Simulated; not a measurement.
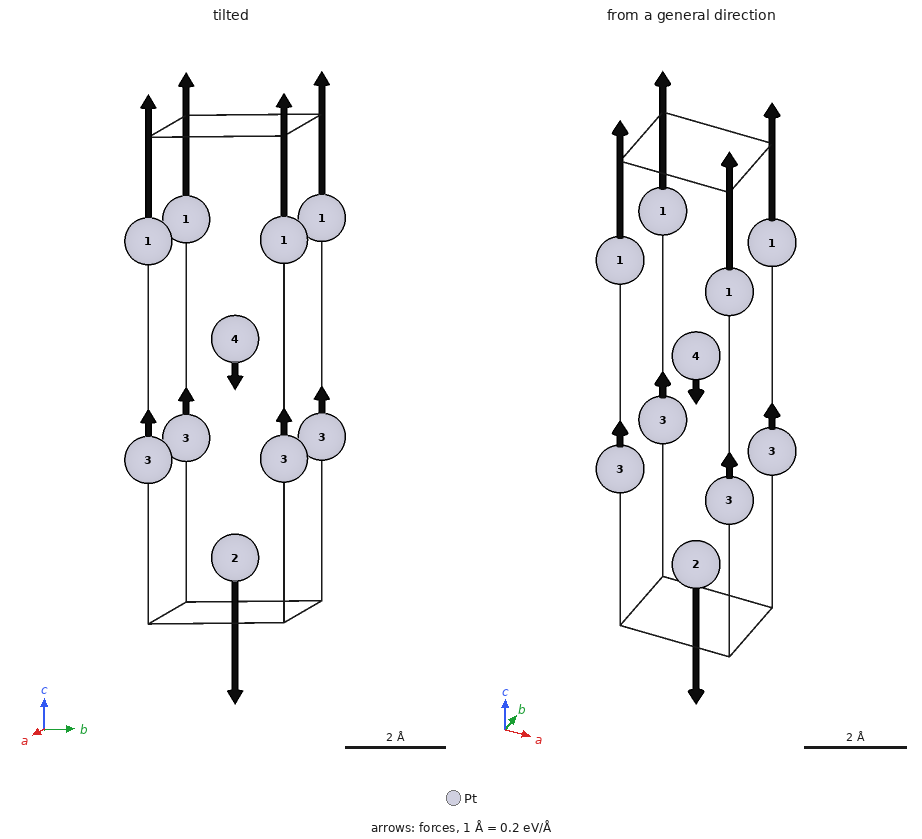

Spheres-only drawing of the structure, looking slightly off an axis and from a general direction. Atoms at the boundary of the simulation cell (the box) are drawn once for each face, edge or corner they touch. The arrows are the computed forces on the atoms.

System: Pt. All computed values are from DFT r2SCAN, scalar-relativistic, plane waves, PAW. Settings: wavefunction cutoff 500 eV, k-point mesh 23×23×7, Gaussian smearing of 0.15 eV, no spin polarisation.

Is the structure at a minimum of the energy?

No. The atoms still feel forces of up to about 0.51 eV/Å, far above a usual threshold of 0.01 to 0.03 eV/Å.

Which atom is pushed hardest?

Pt1 and Pt2, about 0.51 eV/Å.

Provenance: a structure listed in the Materials Project. The crystal was then opened or pressed together across a cut. It was run through an electronic-structure code as a DFT input.

Time and hardware: the r2SCAN single point behind this (4 atoms in its input) took 30 s of wall time on 2 threads of AMD EPYC 9R45 (Zen 5), with a peak memory of 1.6 GiB. The host was shared with other jobs. The program was a development build.
